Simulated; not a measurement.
# Ti: a changed input and its effect

System: Ti (1 atom in the cell).
Method of the first run: DFT r2SCAN, scalar-relativistic, plane waves, PAW, no spin polarisation.

The structure derives from an entry of the Crystallography Open Database. Text and figures count atoms from 1; the logs count them from 0 in places.

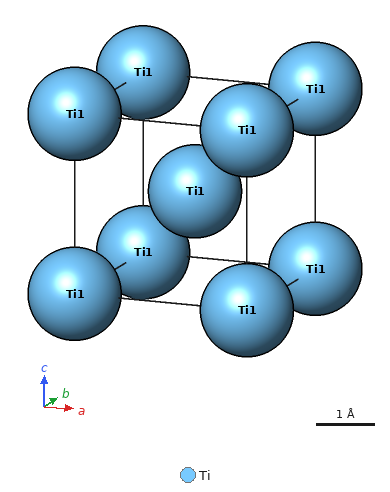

Fig. 1: The structure (spheres-only view of the cell 2 times as large as that of the calculation, set on its symmetry axes, seen slightly off an axis; atoms are numbered from 1 in the order of the input).

**The input, the first run**
```yaml
crystal:
  lattice:
    - [2.8161325238, 0.0, 0.0]
    - [-0.9387108413, 2.6550752057, 0.0]
    - [0.9387108413, 1.3275376029, 2.2993625771]
  atoms:
    - { symbol: Ti, position: [0.0, 0.0, 0.0] }
basis:
  ecutwfc: 500
kpoints:
  mp_grid: { grid: [13, 13, 15] }
hamiltonian:
  xc: r2scan
scf:
  occupations: { method: gaussian, width: 0.1 }
output:
  forces: true
  stress: true
  eigenvalues: true
  write_density: true
  write_potential: true
  elf: true
  volumetric_format: npy
```

Launched with:
```bash
dft run input.yaml --threads 2 --pin off --max-ram 5120MiB --backend cpu --events-out ev --progress --plain --runs-dir out
```

Hardware: 2 threads of Intel Xeon (Granite Rapids), 32 GiB of memory available, shared host.

**Output, shortened to warnings, some set-up lines, iterations and results (the first run)**
```
Warning: crystal.symmetry: narrowed to the stabiliser of the k-point mesh — unitary ops 48 → 4; excluded 44 operations that carry a point of the 13×13×15 mesh (shift [0, 0, 0]) off the mesh (the run samples exactly the mesh kpoints.mp_grid names, as under crystal.symmetry.detect: false, and its converged state has the mesh's symmetry, not the crystal's; ε∞, the Born charges and the force …
Basis set: ecut = 500 eV, 429 PW (Γ), exchange–correlation on 96×96×96 points (64 copies of the dense FFT grid, shifted against one another)
Symmetry: 4 space group operations
k-points: 686 of 2535
Initial density: superposition of atomic densities (neutral atoms: chi_scale 0, normalization atom), corrected by the library's trained network
[...]
SCF iter   1: F=—  HF=-2504.217203 eV  |F-HF|=—  |Δ(HF+E_count)|=         —  Δρ=1.43e-2  dr2=3.01e-2  dr2_τ=6.94e-3  ethr=1.77e-3  ⟨swp⟩=4.6  Hψ=37822  notcnv=0
SCF iter   2: F=—  HF=-2504.239001 eV  |F-HF|=—  |Δ(HF+E_count)|=   2.18e-2  Δρ=4.61e-3  dr2=2.40e-3  dr2_τ=6.79e-4  ethr=2.51e-4  ⟨swp⟩=2.7  Hψ=18248  notcnv=0  defer=66
SCF iter   3: F=—  HF=-2504.238670 eV  |F-HF|=—  |Δ(HF+E_count)|=   3.31e-4  Δρ=1.93e-3  dr2=2.14e-4  dr2_τ=6.01e-5  ethr=2.00e-5  ⟨swp⟩=2.9  Hψ=12985  notcnv=0  defer=66
SCF iter   4: F=—  HF=-2504.239078 eV  |F-HF|=—  |Δ(HF+E_count)|=   4.08e-4  Δρ=2.88e-4  dr2=7.71e-6  dr2_τ=7.56e-7  ethr=1.79e-6  ⟨swp⟩=2.0  Hψ=10300  notcnv=0  defer=66
SCF iter   5: F=—  HF=-2504.239091 eV  |F-HF|=—  |Δ(HF+E_count)|=   1.32e-5  Δρ=5.63e-5  dr2=2.73e-7  dr2_τ=9.80e-9  ethr=6.43e-8  ⟨swp⟩=2.7  Hψ=10631  notcnv=0  defer=66
SCF iter   6: F=-2504.239092 eV  HF=-2504.239092 eV  |F-HF|=1.08e-9  |Δ(HF+E_count)|=   5.21e-7  Δρ=3.89e-6  dr2=1.03e-9  dr2_τ=1.24e-10  ethr=8.33e-10  ⟨swp⟩=8.4  Hψ=42110  …
SCF 1 converged in 6 iterations: F = -2504.239092 eV  dr2 = 1.03e-9
SCF converged after 6 iterations
Free energy (F): -2504.239092 eV
Harris-Foulkes:  -2504.239092 eV  (|F-HF|=1.08e-9)
Internal energy: -2504.228410 eV  (E = F + TS)
E sigma→0 (E₀):  -2504.233751 eV
Entropy (-TS):   -0.010681 eV (-10.681 meV/atom)
Fermi energy:    13.288051 eV
--- Per-component energies (eV) ---
  E_band       = -168.103785
  E_kinetic    = 272.804035
  E_local      = -804.162946  (includes V_loc(G=0)·N_el)
  E_nonlocal   = 7.596995
  E_hartree    = 329.806301
  E_xc         = -92.823090
  E_vxc        = -132.713438  (∫ρ·V_xc dr)
  E_paw        = -1056.892429  (= ΣΔE_a)
  E_vpaw       = -180.391770  (= ΣTr[D̂ρ^β])
  E_aug_tail   = 0.000090  (compensation charges beyond the density's cutoff)
  E_vtau       = 9.151388  (kinetic-family band-sum trace: ∫τ·v_τ [+ j·A + Jᵃ·Aᵃ] dr)
  E_ewald      = -1160.303909
  E_core_change = -0.253457  (= ΣΔE_core)
  E_smearing   = -0.010681  (= −TS)
  E_closure    = 0.000000  (closes the sum)
  Σ components = -2504.239092   (vs F -2504.239092, Δ=0.00e0)
--- Forces (eV/Å), atoms counted from 1 ---
  atom   1  Ti     0.00000000     0.00000000     0.00000000
  max |Σ_I F_I| component: 6.16e-33 eV/Å
--- Stress (GPa, compression-positive) ---
        0.099712      -0.095085      -0.059169
       -0.095085       0.032477      -0.083677
       -0.059169      -0.083677      -0.151916
  P = ⅓ Tr σ = -0.0066 GPa (-0.066 kbar)
```

The input of the second run differs as follows (lines with − go, lines with + come):
```diff
+  dispersion: d3bjatm
-  write_density: true
-  write_potential: true
-  elf: true
-  volumetric_format: npy
```

What does this change do to the results?

The total energies belong to different models, so their difference says nothing on which is more stable or more accurate. The pressure goes from −0.01 to −1.68 GPa. The dispersion correction adds attraction between all atoms, which pulls the cell inwards and lowers the pressure. The number of SCF iterations is the same.

**Output, shortened to warnings, some set-up lines, iterations and results (the second run)**
```
Warning: crystal.symmetry: narrowed to the stabiliser of the k-point mesh — unitary ops 48 → 4; excluded 44 operations that carry a point of the 13×13×15 mesh (shift [0, 0, 0]) off the mesh (the run samples exactly the mesh kpoints.mp_grid names, as under crystal.symmetry.detect: false, and its converged state has the mesh's symmetry, not the crystal's; ε∞, the Born charges and the force …
Basis set: ecut = 500 eV, 429 PW (Γ), exchange–correlation on 96×96×96 points (64 copies of the dense FFT grid, shifted against one another)
Symmetry: 4 space group operations
k-points: 686 of 2535
Initial density: superposition of atomic densities (neutral atoms: chi_scale 0, normalization atom), corrected by the library's trained network
[...]
SCF iter   1: F=—  HF=-2504.448716 eV  |F-HF|=—  |Δ(HF+E_count)|=         —  Δρ=1.43e-2  dr2=3.01e-2  dr2_τ=6.94e-3  ethr=1.77e-3  ⟨swp⟩=4.6  Hψ=37822  notcnv=0
SCF iter   2: F=—  HF=-2504.470514 eV  |F-HF|=—  |Δ(HF+E_count)|=   2.18e-2  Δρ=4.61e-3  dr2=2.40e-3  dr2_τ=6.79e-4  ethr=2.51e-4  ⟨swp⟩=2.7  Hψ=18248  notcnv=0  defer=66
SCF iter   3: F=—  HF=-2504.470183 eV  |F-HF|=—  |Δ(HF+E_count)|=   3.31e-4  Δρ=1.93e-3  dr2=2.14e-4  dr2_τ=6.01e-5  ethr=2.00e-5  ⟨swp⟩=2.9  Hψ=12985  notcnv=0  defer=66
SCF iter   4: F=—  HF=-2504.470591 eV  |F-HF|=—  |Δ(HF+E_count)|=   4.08e-4  Δρ=2.88e-4  dr2=7.71e-6  dr2_τ=7.56e-7  ethr=1.79e-6  ⟨swp⟩=2.0  Hψ=10300  notcnv=0  defer=66
SCF iter   5: F=—  HF=-2504.470604 eV  |F-HF|=—  |Δ(HF+E_count)|=   1.32e-5  Δρ=5.63e-5  dr2=2.73e-7  dr2_τ=9.80e-9  ethr=6.43e-8  ⟨swp⟩=2.7  Hψ=10631  notcnv=0  defer=66
SCF iter   6: F=-2504.470605 eV  HF=-2504.470605 eV  |F-HF|=1.08e-9  |Δ(HF+E_count)|=   5.21e-7  Δρ=3.89e-6  dr2=1.03e-9  dr2_τ=1.24e-10  ethr=8.33e-10  ⟨swp⟩=5.3  Hψ=30361  …
SCF 1 converged in 6 iterations: F = -2504.470605 eV  dr2 = 1.03e-9
SCF converged after 6 iterations
Free energy (F): -2504.470605 eV
Harris-Foulkes:  -2504.470605 eV  (|F-HF|=1.08e-9)
Internal energy: -2504.459924 eV  (E = F + TS)
E sigma→0 (E₀):  -2504.465264 eV
Entropy (-TS):   -0.010681 eV (-10.681 meV/atom)
Fermi energy:    13.288051 eV
--- Per-component energies (eV) ---
  E_band       = -168.103785
  E_kinetic    = 272.804034
  E_local      = -804.162945  (includes V_loc(G=0)·N_el)
  E_nonlocal   = 7.596995
  E_hartree    = 329.806300
  E_xc         = -92.823090
  E_vxc        = -132.713439  (∫ρ·V_xc dr)
  E_paw        = -1056.892429  (= ΣΔE_a)
  E_vpaw       = -180.391770  (= ΣTr[D̂ρ^β])
  E_aug_tail   = 0.000090  (compensation charges beyond the density's cutoff)
  E_vtau       = 9.151388  (kinetic-family band-sum trace: ∫τ·v_τ [+ j·A + Jᵃ·Aᵃ] dr)
  E_ewald      = -1160.303909
  E_disp       = -0.231513  (pairwise vdW)
  E_core_change = -0.253457  (= ΣΔE_core)
  E_smearing   = -0.010681  (= −TS)
  E_closure    = -0.000000  (closes the sum)
  Σ components = -2504.470605   (vs F -2504.470605, Δ=0.00e0)
--- Forces (eV/Å), atoms counted from 1 ---
  atom   1  Ti     0.00000000     0.00000000     0.00000000
  max |Σ_I F_I| component: 5.78e-34 eV/Å
--- Stress (GPa, compression-positive) ---
       -1.575760      -0.095085      -0.059168
       -0.095085      -1.642996      -0.083676
       -0.059168      -0.083676      -1.827389
  P = ⅓ Tr σ = -1.6820 GPa (-16.820 kbar)
```

**The two runs side by side**

```csv
quantity,the first run,the second run
outcome,converged,converged
free energy per atom (eV),−2504.2391,−2504.4706
"energy per atom, smearing taken to zero (eV)",−2504.2338,−2504.4653
gap on the mesh (eV),0.00,0.00
pressure (GPa),−0.01,−1.68
largest force (eV/Å),0.000,0.000
SCF iterations,6,6
irreducible k-points,686,686
plane waves at Γ,429,429
wall time (shared host),4.5 s,3.6 s
```

For both runs: Warnings: the k-point mesh lowers the symmetry that the run can use.
